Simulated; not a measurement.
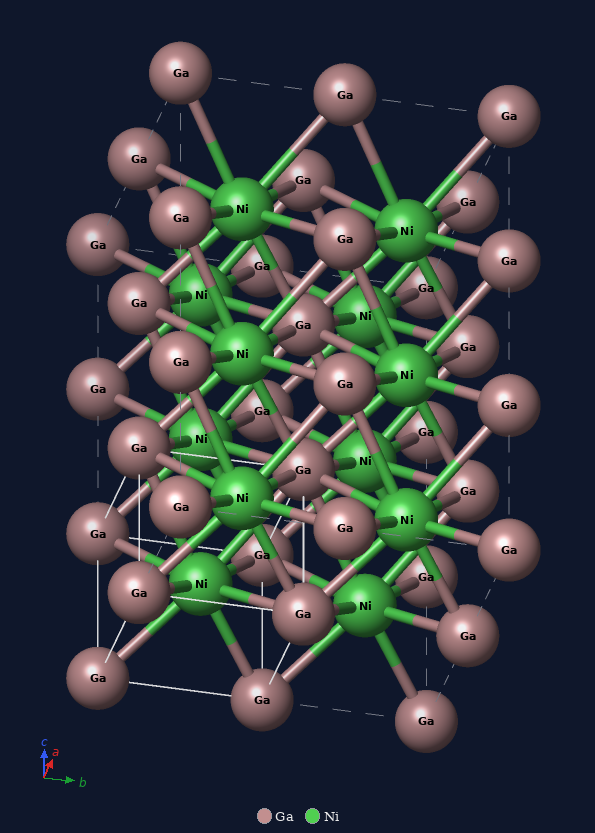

This ball-and-stick model is shown from a general direction. Solid lines give the conventional unit cell, repeated here 2×2×3 times.

Caption:

The material is GaNi. The symmetry is that of P4mm (No. 99), on a primitive tetragonal lattice. In the cell are 1 Ga, 1 Ni, which makes 1 formula unit. The numbers of neighbours within bonding distance are Ga 8 and Ni 8.

The starting point was a structure as deposited in the Crystallography Open Database. The cell was then strained or its atoms displaced on purpose. It went into a calculation with the program.

At this level of theory the run's own cell isn't at rest (force components up to 1.0 eV/Å), so its distances can differ from those at equilibrium, the more so the softer the solid.

Cost: the r2SCAN single point behind this (2 atoms in its input) took 25 s (wall time) on one thread of Intel Xeon 6975P-C (Granite Rapids), with a peak memory of 0.62 GiB. The host was shared, and the program was a development build.
